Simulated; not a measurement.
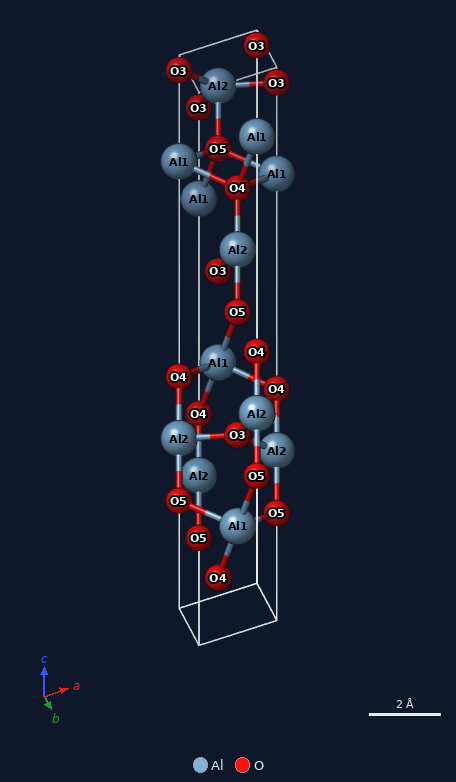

Figure 1. The structure as given in the input (ball-and-stick view of the cell 3 times as large as that of the calculation, set on its symmetry axes, seen at an oblique angle; atoms are numbered from 1 in the order of the input). Near neighbours in the crystal (not all of them lie inside the picture): Al has 6 O at 1.93 to 1.95 Å; Al has 5 O at 1.70 to 1.91 Å; O has 3 Al at 1.70 Å; O has 4 Al at 1.88 to 1.95 Å.

## Al2O3: a changed input and its effect

System: Al2O3 (R3m, 5 atoms in the cell).
Method of run A: DFT r2SCAN, scalar-relativistic, plane waves, PAW, no spin polarisation.

The structure derives from a Materials Project entry. Text and figures count atoms from 1; the logs count them from 0 in places.

**Input, run A**
```yaml
crystal:
  lattice:
    - [1.4723364315, 0.850053835, 5.6497712803]
    - [-1.4723364315, 0.850053835, 5.6497712803]
    - [0.0, -1.7001076701, 5.6497712803]
  atoms:
    - { symbol: Al, position: [0.8069792568, 0.8069792568, 0.8069792568] }
    - { symbol: Al, position: [0.3066253751, 0.3066253751, 0.3066253751] }
    - { symbol: O, position: [0.9719114511, 0.9719114511, 0.9719114511] }
    - { symbol: O, position: [0.4177872967, 0.4177872967, 0.4177872967] }
    - { symbol: O, position: [0.1936956002, 0.1936956002, 0.1936956002] }
basis:
  ecutwfc: 500
kpoints:
  mp_grid: { grid: [12, 12, 12] }
hamiltonian:
  xc: r2scan
scf:
  occupations: { method: gaussian, width: 0.02 }
output:
  forces: true
  stress: true
  eigenvalues: true
relax:
  adjacent_minimum: "off"
  f_tol: 0.01
  max_steps: 30
  cell: { stress_tol: 0.1, fix: [volume] }
```

Command:
```bash
dft run input.yaml --threads 1 --pin off --max-ram 2560MiB --backend cpu --events-out ev --progress --plain --runs-dir out
```

Hardware: 1 thread of Intel Xeon @ 2.70GHz, 189 GiB of memory available, shared host.

**Output, shortened to warnings, some set-up lines, iterations and results (run A)**
```
Basis set: ecut = 500 eV, 1071 PW (Γ), FFT grids on a1−a3, a2−a3, a3, exchange–correlation on 96×96×180 points (64 copies of the dense FFT grid, shifted against one another)
Symmetry: 6 space group operations
k-points: 189 of 1728 (time reversal used)
Initial density: superposition of atomic densities (neutral atoms: chi_scale 0, normalization atom), corrected by the library's trained network
[...]
SCF iter   1: F=—  HF=-2794.401070 eV  |F-HF|=—  |Δ(HF+E_count)|=         —  Δρ=9.45e-3  dr2=3.79e-2  dr2_τ=3.74e-1  ethr=1.77e-3  ⟨swp⟩=6.4  Hψ=19599  notcnv=0
SCF iter   2: F=—  HF=-2794.649636 eV  |F-HF|=—  |Δ(HF+E_count)|=   2.49e-1  Δρ=5.55e-3  dr2=5.08e-3  dr2_τ=1.14e-3  ethr=1.58e-4  ⟨swp⟩=3.0  Hψ=8504  notcnv=0  defer=189
SCF iter   3: F=—  HF=-2794.649563 eV  |F-HF|=—  |Δ(HF+E_count)|=   7.36e-5  Δρ=2.11e-3  dr2=9.30e-4  dr2_τ=1.48e-4  ethr=2.11e-5  ⟨swp⟩=2.9  Hψ=5677  notcnv=0  defer=189
SCF iter   4: F=—  HF=-2794.649526 eV  |F-HF|=—  |Δ(HF+E_count)|=   3.70e-5  Δρ=1.07e-3  dr2=4.00e-4  dr2_τ=6.26e-5  ethr=3.88e-6  ⟨swp⟩=2.0  Hψ=5622  notcnv=0  defer=189
SCF iter   5: F=—  HF=-2794.649417 eV  |F-HF|=—  |Δ(HF+E_count)|=   1.09e-4  Δρ=1.01e-4  dr2=2.22e-6  dr2_τ=3.25e-7  ethr=1.67e-6  ⟨swp⟩=2.3  Hψ=4690  notcnv=0  defer=189
[... 17 lines ...]
SCF iter   3: F=—  HF=-2794.649959 eV  |F-HF|=—  |Δ(HF+E_count)|=   2.17e-8  Δρ=5.70e-6  dr2=4.05e-9  dr2_τ=9.06e-10  ethr=4.03e-10  ⟨swp⟩=2.6  Hψ=5048  notcnv=0
SCF iter   4: F=—  HF=-2794.649959 eV  |F-HF|=—  |Δ(HF+E_count)|=   5.57e-9  Δρ=1.59e-6  dr2=7.69e-10  dr2_τ=1.17e-10  ethr=1.69e-11  ⟨swp⟩=2.3  Hψ=5000  notcnv=0
SCF iter   5: F=-2794.649959 eV  HF=-2794.649959 eV  |F-HF|=2.73e-12  |Δ(HF+E_count)|=  1.51e-10  Δρ=2.05e-7  dr2=8.50e-12  dr2_τ=1.86e-12  ethr=1.00e-12  ⟨swp⟩=4.4  Hψ=10911 …
SCF 4 converged in 5 iterations: F = -2794.649959 eV  dr2 = 8.50e-12
relax step   4: F+E_penalty+E_count = -2794.64995910 eV  Δ(F+E_penalty+E_count) = -5.868e-6 eV  max|allowed force component| = 8.667e-3 eV/Å  Δτ_max = 0.0000 Å  P = +16.305 …
basis re-selected at this cell: Δ(F+E_penalty+E_count) = -5.868e-6 eV, ΔP = -0.000 GPa vs the last step (what re-selecting the basis moved, of the pressure what is left beyond the Pulay correction that the steps carried, after the strain that the cell walked since its last selection, with what the …
SCF converged after 5 iterations
Free energy (F): -2794.649959 eV
Harris-Foulkes:  -2794.649959 eV  (|F-HF|=2.73e-12)
Internal energy: -2794.649959 eV  (E = F + TS)
E sigma→0 (E₀):  -2794.649959 eV
Fermi energy:    11.055536 eV
--- Per-component energies (eV) ---
  E_band       = 17.509725
  E_kinetic    = 601.050013
  E_local      = -1010.285278  (includes V_loc(G=0)·N_el)
  E_nonlocal   = 161.000939
  E_hartree    = 377.297075
  E_xc         = -301.586091
  E_vxc        = -390.596946  (∫ρ·V_xc dr)
  E_paw        = -1429.635975  (= ΣΔE_a)
  E_vpaw       = -121.877620  (= ΣTr[D̂ρ^β])
  E_aug_tail   = 0.003122  (compensation charges beyond the density's cutoff)
  E_vtau       = 23.621322  (kinetic-family band-sum trace: ∫τ·v_τ [+ j·A + Jᵃ·Aᵃ] dr)
  E_ewald      = -1192.277725
  E_core_change = -0.216039  (= ΣΔE_core)
  E_smearing   = -0.000000  (= −TS)
  E_closure    = -0.000000  (closes the sum)
  Σ components = -2794.649959   (vs F -2794.649959, Δ=0.00e0)
--- Forces (eV/Å), atoms counted from 1 ---
  atom   1  Al     0.00000000     0.00000000    -0.00694035
  atom   2  Al     0.00000000     0.00000000    -0.00879824
  atom   3  O     -0.00000000    -0.00000000     0.00848445
  atom   4  O     -0.00000000    -0.00000000     0.00508581
  atom   5  O      0.00000000    -0.00000000     0.00151364
  max |Σ_I F_I| component: 6.55e-4 eV/Å
--- Stress (GPa, compression-positive) ---
       16.305716       0.000000      -0.000000
        0.000000      16.305716       0.000000
       -0.000000       0.000000      16.303023
  P = ⅓ Tr σ = 16.3048 GPa (163.048 kbar)
--- Relaxed structure (3 steps of the walk, 3 accepted, 1 SCFs on fresh bases) ---
  F+E_penalty+E_count = -2794.64995910 eV   max|allowed force component| = 8.667e-3 eV/Å   (the final SCF, on the basis selected at the relaxed cell)
  cell:  # Å, volume = 42.4263 Å³
    - [1.4738524712468293, 0.8509291210035194, 5.638154279394971]
    - [-1.4738524712468293, 0.8509291210035194, 5.638154279394971]
    - [-1.044695784242604e-34, -1.701858242056937, 5.638154279387441]
[...]
```

The input of run B differs as follows (lines with − go, lines with + come):
```diff
-basis:
-  ecutwfc: 500
-  xc: r2scan
+  xc: pbe
```

How does run B compare with run A?

The total energies belong to different methods, so their difference says nothing on which is more stable or more accurate. The gap on the mesh goes from 5.62 to 4.80 eV. The pressure goes from 16.30 to 23.34 GPa. The functional changes from r2SCAN to PBE. The SCF takes 30 iterations over all geometry steps against 19.

**Output, shortened to warnings, some set-up lines, iterations and results (run B)**
```
Basis set: ecut = 420 eV, 811 PW (Γ), FFT grids on a1−a3, a2−a3, a3, exchange–correlation on 40×40×80 points (8 copies of the dense FFT grid, shifted against one another)
Symmetry: 6 space group operations
k-points: 189 of 1728 (time reversal used)
Initial density: superposition of atomic densities (neutral atoms: chi_scale 0, normalization atom), corrected by the library's trained network
[...]
SCF iter   1: F=—  HF=-2784.069412 eV  |F-HF|=—  |Δ(HF+E_count)|=         —  Δρ=3.03e-3  dr2=4.44e-3  ethr=1.77e-3  ⟨swp⟩=6.2  Hψ=19364  notcnv=0
SCF iter   2: F=—  HF=-2784.069049 eV  |F-HF|=—  |Δ(HF+E_count)|=   3.64e-4  Δρ=1.08e-3  dr2=3.21e-4  ethr=1.85e-5  ⟨swp⟩=2.3  Hψ=7291  notcnv=0  defer=189
SCF iter   3: F=—  HF=-2784.069260 eV  |F-HF|=—  |Δ(HF+E_count)|=   2.11e-4  Δρ=4.19e-4  dr2=3.42e-5  ethr=1.34e-6  ⟨swp⟩=2.8  Hψ=5053  notcnv=0  defer=189
SCF iter   4: F=—  HF=-2784.069472 eV  |F-HF|=—  |Δ(HF+E_count)|=   2.12e-4  Δρ=6.52e-5  dr2=7.55e-7  ethr=1.42e-7  ⟨swp⟩=2.0  Hψ=4931  notcnv=0  defer=189
SCF iter   5: F=-2784.069472 eV  HF=-2784.069472 eV  |F-HF|=1.95e-8  |Δ(HF+E_count)|=   7.88e-7  Δρ=1.45e-5  dr2=5.44e-8  ethr=3.15e-9  ⟨swp⟩=2.0  Hψ=4725  notcnv=0  defer=189
[... 30 lines ...]
SCF iter   4: F=—  HF=-2784.071825 eV  |F-HF|=—  |Δ(HF+E_count)|=   1.21e-7  Δρ=2.32e-6  dr2=2.73e-10  ethr=3.18e-11  ⟨swp⟩=2.0  Hψ=5380  notcnv=0
SCF iter   5: F=-2784.071825 eV  HF=-2784.071825 eV  |F-HF|=4.27e-11  |Δ(HF+E_count)|=   4.02e-9  Δρ=5.39e-7  dr2=5.84e-11  ethr=1.14e-12  ⟨swp⟩=2.0  Hψ=5481  notcnv=0
SCF iter   6: F=-2784.071825 eV  HF=-2784.071825 eV  |F-HF|=9.09e-13  |Δ(HF+E_count)|=  5.55e-11  Δρ=2.01e-7  dr2=9.22e-12  ethr=1.00e-12  ⟨swp⟩=2.0  Hψ=9506  notcnv=0
SCF 5 converged in 6 iterations: F = -2784.071825 eV  dr2 = 9.22e-12
relax step   5: F+E_penalty+E_count = -2784.07182472 eV  Δ(F+E_penalty+E_count) = +1.157e-4 eV  max|allowed force component| = 5.200e-3 eV/Å  Δτ_max = 0.0000 Å  P = +23.343 …
basis re-selected at this cell: Δ(F+E_penalty+E_count) = +1.157e-4 eV, ΔP = -0.004 GPa vs the last step (what re-selecting the basis moved, of the pressure what is left beyond the Pulay correction that the steps carried, after the strain that the cell walked since its last selection, with what the …
SCF converged after 6 iterations
Free energy (F): -2784.071825 eV
Harris-Foulkes:  -2784.071825 eV  (|F-HF|=9.09e-13)
Internal energy: -2784.071825 eV  (E = F + TS)
E sigma→0 (E₀):  -2784.071825 eV
Fermi energy:    11.052270 eV
--- Per-component energies (eV) ---
  E_band       = 34.209522
  E_kinetic    = 596.964608
  E_local      = -1006.443309  (includes V_loc(G=0)·N_el)
  E_nonlocal   = 163.993286
  E_hartree    = 373.861344
  E_xc         = -307.851218
  E_vxc        = -349.826240  (∫ρ·V_xc dr)
  E_paw        = -1412.316447  (= ΣΔE_a)
  E_vpaw       = -118.209254  (= ΣTr[D̂ρ^β])
  E_aug_tail   = 0.007706  (compensation charges beyond the density's cutoff)
  E_ewald      = -1192.287795
  E_smearing   = -0.000000  (= −TS)
  E_closure    = 0.000000  (closes the sum)
  Σ components = -2784.071825   (vs F -2784.071825, Δ=0.00e0)
--- Forces (eV/Å), atoms counted from 1 ---
  atom   1  Al     0.00000000    -0.00000000     0.00002289
  atom   2  Al     0.00000000     0.00000000    -0.00519765
  atom   3  O     -0.00000000    -0.00000000     0.00228976
  atom   4  O     -0.00000000     0.00000000    -0.00114280
  atom   5  O      0.00000000    -0.00000000     0.00403820
  max |Σ_I F_I| component: 1.04e-5 eV/Å
--- Stress (GPa, compression-positive) ---
       23.329816       0.000000      -0.000000
        0.000000      23.329816      -0.000000
       -0.000000      -0.000000      23.370335
  P = ⅓ Tr σ = 23.3433 GPa (233.433 kbar)
--- Relaxed structure (4 steps of the walk, 4 accepted, 1 SCFs on fresh bases) ---
  F+E_penalty+E_count = -2784.07182472 eV   max|allowed force component| = 5.200e-3 eV/Å   (the final SCF, on the basis selected at the relaxed cell)
  cell:  # Å, volume = 42.4263 Å³
    - [1.4760106124389034, 0.8521751244017611, 5.621678737477616]
    - [-1.4760106124389034, 0.8521751244017611, 5.621678737477616]
    - [-9.368204582436281e-34, -1.704350248853275, 5.6216787374700745]
  atoms:
    - { symbol: Al, position: [0.8070384768081036, 0.8070384768081036, 0.8070384768081037] }
[...]
```

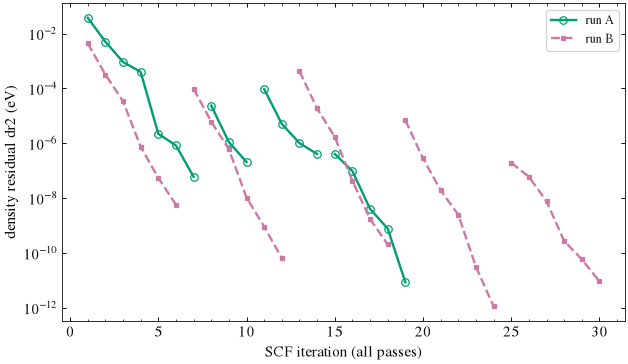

Figure 2. Convergence of the two runs: density residual dr2 against the SCF iteration. A break in a curve parts two SCF passes. Run A takes 19 iterations in all, and run B takes 30.

**The two runs side by side**

```csv
quantity,run A,run B
outcome,converged,converged
free energy per atom (eV),−558.9300,−556.8144
gap on the mesh (eV),5.62,4.80
pressure (GPa),16.30,23.34
largest force (eV/Å),0.009,0.005
SCF iterations,19,30
irreducible k-points,189,189
wall time (shared host),1.9 min,87 s
```

For run A: The cell is under a pressure of 16.3 GPa at this level, so it is not at its volume of zero pressure. For run B: The cell is under a pressure of 23 GPa at this level, so it is not at its volume of zero pressure.
